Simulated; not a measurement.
**What a change does: single-point calculation on HfC**

System: HfC (Fm-3m, 2 atoms in the cell).
Method of the first run: Kohn-Sham DFT of a periodic cell, r2SCAN, built-in PAW, no spin polarisation.

The structure derives from an entry of the Crystallography Open Database. Text and figures count atoms from 1; the logs count them from 0 in places.

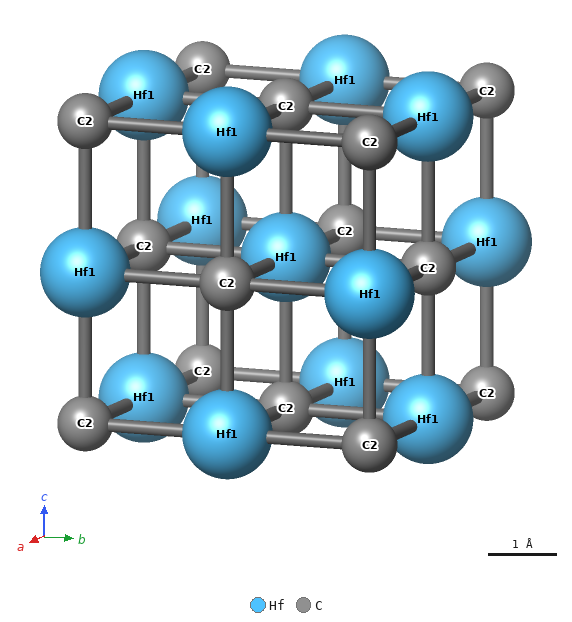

Fig. 1: The input geometry (ball-and-stick view of the cell 4 times as large as that of the calculation, set on its symmetry axes, seen slightly off an axis; atoms are numbered from 1 in the order of the input). Near neighbours in the crystal (not all of them lie inside the picture): Hf has 6 C at 2.29 Å; C has 6 Hf at 2.29 Å.

**Input file, the first run**
```yaml
crystal:
  lattice:
    - [0.0, 2.2935772291, 2.2935772291]
    - [2.2935772291, 0.0, 2.2935772291]
    - [2.2935772291, 2.2935772291, 0.0]
  atoms:
    - { symbol: Hf, position: [0.5, 0.5, 0.5] }
    - { symbol: C, position: [0.0, 0.0, 0.0] }
hamiltonian:
  xc: r2scan
  pseudopotentials: { kind: paw }
kpoints:
  mp_grid: { grid: [10, 10, 10] }
scf:
  occupations: { method: fermi_dirac, width: 0.05 }
output:
  forces: true
  stress: true
  eigenvalues: true
```

Command:
```bash
dft run input.yaml --threads 2 --pin off --max-ram 5632MiB --backend cpu --events-out ev --progress --plain --runs-dir out
```

Hardware: 2 threads of Arm Neoverse V1, 112 GiB of memory available, shared host.

**Output, shortened to warnings, some set-up lines, iterations and results (the first run)**
```
Basis set: ecut = 500 eV, 609 PW (Γ), exchange–correlation on 96×96×96 points (64 copies of the dense FFT grid, shifted against one another)
Symmetry: 48 space group operations
k-points: 47 of 1000
Initial density: superposition of atomic densities (neutral atoms: chi_scale 0, normalization atom), corrected by the library's trained network
[...]
SCF iter   1: F=—  HF=-15986.840164 eV  |F-HF|=—  |Δ(HF+E_count)|=         —  Δρ=9.63e-3  dr2=1.49e-2  dr2_τ=1.46e-1  ethr=1.77e-3  ⟨swp⟩=4.8  Hψ=3583  notcnv=0
SCF iter   2: F=—  HF=-15986.876528 eV  |F-HF|=—  |Δ(HF+E_count)|=   3.64e-2  Δρ=6.50e-3  dr2=1.12e-2  dr2_τ=9.13e-4  ethr=4.96e-5  ⟨swp⟩=2.0  Hψ=2162  notcnv=0
SCF iter   3: F=—  HF=-15986.875554 eV  |F-HF|=—  |Δ(HF+E_count)|=   9.74e-4  Δρ=3.70e-3  dr2=1.64e-3  dr2_τ=4.63e-4  ethr=3.73e-5  ⟨swp⟩=2.0  Hψ=1580  notcnv=0
SCF iter   4: F=—  HF=-15986.875879 eV  |F-HF|=—  |Δ(HF+E_count)|=   3.25e-4  Δρ=1.70e-3  dr2=4.93e-4  dr2_τ=5.19e-5  ethr=5.47e-6  ⟨swp⟩=2.0  Hψ=1213  notcnv=0
SCF iter   5: F=—  HF=-15986.876003 eV  |F-HF|=—  |Δ(HF+E_count)|=   1.24e-4  Δρ=2.37e-4  dr2=7.64e-6  dr2_τ=9.62e-7  ethr=1.64e-6  ⟨swp⟩=2.0  Hψ=1282  notcnv=0
SCF iter   6: F=—  HF=-15986.876002 eV  |F-HF|=—  |Δ(HF+E_count)|=   5.88e-7  Δρ=9.15e-5  dr2=2.71e-6  dr2_τ=1.58e-7  ethr=2.55e-8  ⟨swp⟩=2.0  Hψ=1586  notcnv=0
SCF iter   7: F=-15986.876003 eV  HF=-15986.876003 eV  |F-HF|=3.01e-9  |Δ(HF+E_count)|=   3.71e-8  Δρ=7.72e-6  dr2=1.58e-8  dr2_τ=5.00e-9  ethr=3.33e-10  ⟨swp⟩=3.6  Hψ=3803  …
SCF 1 converged in 7 iterations: F = -15986.876003 eV  dr2 = 1.58e-8
SCF converged after 7 iterations
Free energy (F): -15986.876003 eV
Harris-Foulkes:  -15986.876003 eV  (|F-HF|=3.01e-9)
Internal energy: -15986.873855 eV  (E = F + TS)
E sigma→0 (E₀):  -15986.874929 eV
Entropy (-TS):   -0.002148 eV (-1.074 meV/atom)
Fermi energy:    21.046972 eV
--- Per-component energies (eV) ---
  E_band       = 123.978488
  E_kinetic    = 515.358921
  E_local      = -4879.149022  (includes V_loc(G=0)·N_el)
  E_nonlocal   = -1221.076610
  E_hartree    = 2319.773229
  E_xc         = -332.852138
  E_vxc        = -361.221733  (∫ρ·V_xc dr)
  E_paw        = -7053.673629  (= ΣΔE_a)
  E_vpaw       = 1412.828473  (= ΣTr[D̂ρ^β])
  E_aug_tail   = 0.000003  (compensation charges beyond the density's cutoff)
  E_vtau       = 17.691667  (kinetic-family band-sum trace: ∫τ·v_τ [+ j·A + Jᵃ·Aᵃ] dr)
  E_ewald      = -5335.551356
  E_core_change = 0.296748  (= ΣΔE_core)
  E_smearing   = -0.002148  (= −TS)
  E_closure    = 0.000000  (closes the sum)
  Σ components = -15986.876003   (vs F -15986.876003, Δ=0.00e0)
--- Forces (eV/Å), atoms counted from 1 ---
  atom   1  Hf     0.00000000    -0.00000000     0.00000000
  atom   2  C     -0.00000000    -0.00000000    -0.00000000
  max |Σ_I F_I| component: 7.77e-29 eV/Å
--- Stress (GPa, compression-positive) ---
        9.172080       0.000000       0.000000
       -0.000000       9.172080      -0.000000
        0.000000       0.000000       9.172080
  P = ⅓ Tr σ = 9.1721 GPa (91.721 kbar)
```

For the second run the input was changed thus:
```diff
-  xc: r2scan
+  xc: lda
+  write_density: true
+  write_potential: true
+  elf: true
+  volumetric_format: npy
```

How does the second run compare with the first run?

The total energies belong to different methods, so their difference says nothing on which is more stable or more accurate. The pressure goes from 9.17 to −2.40 GPa. The functional changes from r2SCAN to LDA. The number of SCF iterations is the same. The default cutoff goes from 500 to 420 eV with the change. The plane waves at Γ go from 609 to 459.

**Output, shortened to warnings, some set-up lines, iterations and results (the second run)**
```
Basis set: ecut = 420 eV, 459 PW (Γ)
Symmetry: 48 space group operations
k-points: 47 of 1000
Initial density: superposition of atomic densities (neutral atoms: chi_scale 0, normalization atom), corrected by the library's trained network
[...]
SCF iter   1: F=—  HF=-15721.879402 eV  |F-HF|=—  |Δ(HF+E_count)|=         —  Δρ=8.32e-3  dr2=1.98e-2  ethr=1.77e-3  ⟨swp⟩=5.2  Hψ=3708  notcnv=0
SCF iter   2: F=—  HF=-15721.874948 eV  |F-HF|=—  |Δ(HF+E_count)|=   4.45e-3  Δρ=3.69e-3  dr2=2.42e-3  ethr=6.62e-5  ⟨swp⟩=2.0  Hψ=1443  notcnv=0
SCF iter   3: F=—  HF=-15721.874514 eV  |F-HF|=—  |Δ(HF+E_count)|=   4.34e-4  Δρ=1.20e-3  dr2=2.37e-4  ethr=8.07e-6  ⟨swp⟩=2.0  Hψ=1382  notcnv=0
SCF iter   4: F=—  HF=-15721.874307 eV  |F-HF|=—  |Δ(HF+E_count)|=   2.07e-4  Δρ=5.26e-4  dr2=2.48e-5  ethr=7.90e-7  ⟨swp⟩=2.1  Hψ=1612  notcnv=0
SCF iter   5: F=—  HF=-15721.874312 eV  |F-HF|=—  |Δ(HF+E_count)|=   5.15e-6  Δρ=4.87e-5  dr2=3.51e-7  ethr=8.26e-8  ⟨swp⟩=2.2  Hψ=1503  notcnv=0
SCF iter   6: F=—  HF=-15721.874312 eV  |F-HF|=—  |Δ(HF+E_count)|=   1.61e-7  Δρ=1.11e-5  dr2=2.08e-8  ethr=3.33e-10  ⟨swp⟩=11.1  Hψ=8067  notcnv=0
SCF iter   7: F=-15721.874312 eV  HF=-15721.874312 eV  |F-HF|=1.38e-9  |Δ(HF+E_count)|=   6.09e-8  Δρ=6.66e-7  dr2=3.01e-11  ethr=6.95e-11  ⟨swp⟩=8.6  Hψ=5682  notcnv=0
SCF 1 converged in 7 iterations: F = -15721.874312 eV  dr2 = 3.01e-11
SCF converged after 7 iterations
Free energy (F): -15721.874312 eV
Harris-Foulkes:  -15721.874312 eV  (|F-HF|=1.38e-9)
Internal energy: -15721.871601 eV  (E = F + TS)
E sigma→0 (E₀):  -15721.872956 eV
Entropy (-TS):   -0.002711 eV (-1.356 meV/atom)
Fermi energy:    20.722106 eV
--- Per-component energies (eV) ---
  E_band       = 131.524408
  E_kinetic    = 514.659447
  E_local      = -4892.390236  (includes V_loc(G=0)·N_el)
  E_nonlocal   = -1203.979934
  E_hartree    = 2317.817769
  E_xc         = -346.976231
  E_vxc        = -328.179755  (∫ρ·V_xc dr)
  E_paw        = -6777.971141  (= ΣΔE_a)
  E_vpaw       = 1405.779548  (= ΣTr[D̂ρ^β])
  E_aug_tail   = 0.000007  (compensation charges beyond the density's cutoff)
  E_ewald      = -5335.551356
  E_core_change = 2.520075  (= ΣΔE_core)
  E_smearing   = -0.002711  (= −TS)
  E_closure    = -0.000000  (closes the sum)
  Σ components = -15721.874312   (vs F -15721.874312, Δ=0.00e0)
--- Forces (eV/Å), atoms counted from 1 ---
  atom   1  Hf     0.00000000    -0.00000000    -0.00000000
  atom   2  C     -0.00000000     0.00000000     0.00000000
  max |Σ_I F_I| component: 4.16e-29 eV/Å
--- Stress (GPa, compression-positive) ---
       -2.396400      -0.000000       0.000000
        0.000000      -2.396400       0.000000
        0.000000      -0.000000      -2.396400
  P = ⅓ Tr σ = -2.3964 GPa (-23.964 kbar)
```

**The two runs side by side**

```tsv
quantity	the first run	the second run
outcome	converged	converged
free energy per atom (eV)	−7993.4380	−7860.9372
energy per atom, smearing taken to zero (eV)	−7993.4375	−7860.9365
gap on the mesh (eV)	0.00	0.00
pressure (GPa)	9.17	−2.40
largest force (eV/Å)	0.000	0.000
SCF iterations	7	7
irreducible k-points	47	47
plane waves at Γ	609	459
wall time (shared host)	1.9 s	1.4 s
```

For both runs: Spin–orbit coupling is left out, which matters for Hf. For the first run: The cell is under a pressure of 9.2 GPa at this level, so it is not at its volume of zero pressure.
